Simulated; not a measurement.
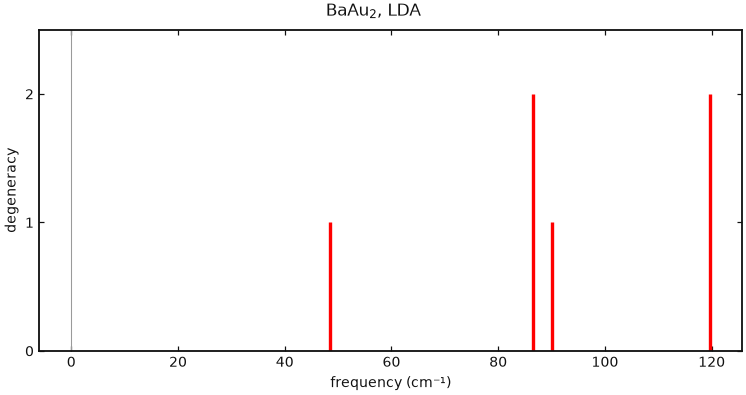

The figure shows the zone-centre optical phonon frequencies (the three acoustic modes are left out) for BaAu₂, space group P6/mmm (No. 191).

The given structure:
```xyz
3
Lattice="4.7289 0.0000 0.0000 -2.3644 4.0953 0.0000 0.0000 0.0000 4.0479" Properties=species:S:1:pos:R:3 pbc="T T T"
Ba    0.0000    0.0000    0.0000
Au    0.0000    2.7302    2.0239
Au    2.3644    1.3651    2.0239
```

Calculation: harmonic phonon frequencies at the zone centre with atoms at rest in the given cell, without the long-range term of polar modes, the three translations left out, imaginary frequencies are negative; plane waves with PAW datasets, Γ-centred k mesh. Level: LDA, no spin polarisation.

- wave cutoff: 420 eV
- k mesh: 12×12×10
- occupations: Fermi–Dirac
- smearing width: 0.15 eV
- pressure: 0 GPa
- phonon method: linear response

This calculation gives: highest mode 119.7 cm⁻¹ and lowest optical mode 48.4 cm⁻¹.

Now the cell is compressed by 2.0 % in volume, to 25.61 Å³/atom, with its shape relaxed. How do these quantities change?

The highest mode rises from 119.7 to 121.9 cm⁻¹ (+1.8 %) and the lowest optical mode rises from 48.4 to 50.0 cm⁻¹ (+3.3 %). The shift of the highest mode amounts to a Grüneisen parameter of 0.90.

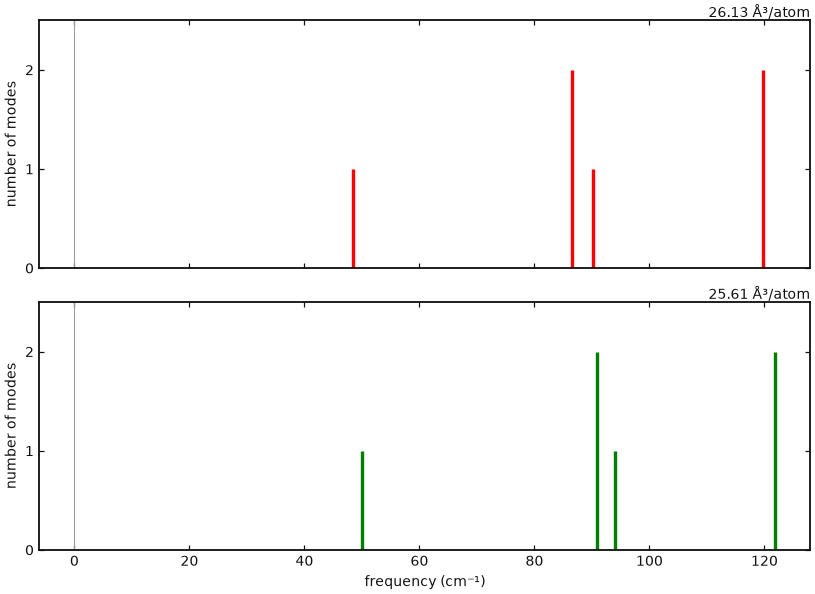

The two results together.

For both, limits of the calculation: metal sensitive to the k mesh.

Of two timed runs behind this (LDA phonon), the shorter took 3.6 min of wall time and the longer 3.9 min, on one thread of Arm Neoverse V2. Launch command: `dft run input.yaml --threads 1 --pin off --max-ram 3072MiB --backend cpu --events-out ev --progress --plain --runs-dir out`. The hosts were shared, and the program was a development build.
